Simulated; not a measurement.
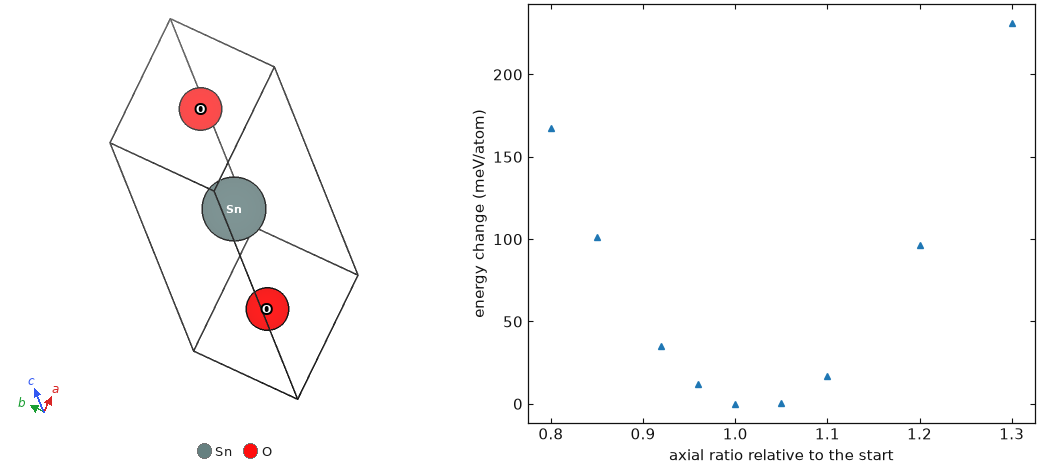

The plot gives the computed energy change against relative axial ratio for SnO₂, space group R-3m (No. 166). The cell is drawn beside the plot.

The given structure:
```
CELL_PARAMETERS angstrom
1.61709 0.93363 4.80059
-1.61709 0.93363 4.80059
0.00000 -1.86726 4.80059
ATOMIC_POSITIONS crystal
Sn 0.50000 0.50000 0.50000
O 0.23717 0.23717 0.23717
O 0.76283 0.76283 0.76283
```

Calculation: deformation of a crystal at fixed volume, lengths along the axis scaled against those across it, fractional coordinates fixed, by plane-wave density functional theory with PAW datasets, free energies less that of the undisturbed cell, pressure positive in compression; scalar-relativistic. Level: LDA, no spin polarisation.

```json
{"setting": "wave cutoff", "value": "420 eV"}
{"setting": "k mesh", "value": "12×12×12"}
{"setting": "occupations", "value": "Gaussian"}
{"setting": "smearing width", "value": "0.05 eV"}
{"setting": "k shift", "value": "(0, 0, 0) (mesh steps)"}
{"setting": "start", "value": "as given"}
{"setting": "path", "value": "axial"}
{"setting": "axis direction", "value": "(0, 0, 1) (Cartesian unit vector)"}
```

From this curve and the settings, what does the calculation give for the pressure and gap on the k mesh at the same points?

The pressure rises from −20.3 GPa at relative axial ratio 0.80 to 5.6 GPa at 1.30, and changes sign near 1.18. The gap on the k mesh stays open and runs from 0.168 eV at relative axial ratio 0.80 to 2.933 eV at 1.30.

| axial ratio relative to the start | pressure (GPa) | gap on the k mesh (eV) |
| --- | --- | --- |
| 0.80 | −20.3 | 0.168 |
| 0.85 | −17.6 | 0.597 |
| 0.92 | −13.6 | 1.178 |
| 0.96 | −11.4 | 1.490 |
| 1.00 | −9.1 | 1.771 |
| 1.05 | −6.4 | 2.087 |
| 1.10 | −3.8 | 2.362 |
| 1.20 | 1.1 | 2.794 |
| 1.30 | 5.6 | 2.933 |

Keep in mind: reference crystal is not relaxed; the atomic fractions, and in a volume scan the shape, are frozen while scaling, which makes layered, chain and framework solids too stiff.

Timing: 9 of the runs behind this (LDA single point; inputs of 3 atoms) took 15 to 24 s of wall time each (median 16 s), on one thread of Intel Xeon at 2.5 GHz (Skylake/Cascade Lake). Launch command: `dft run input.yaml --threads 1 --pin off --max-ram 2560MiB --backend cpu --events-out ev --progress --plain --runs-dir out`. The hosts were shared, so the times are rough. The program was a development build.
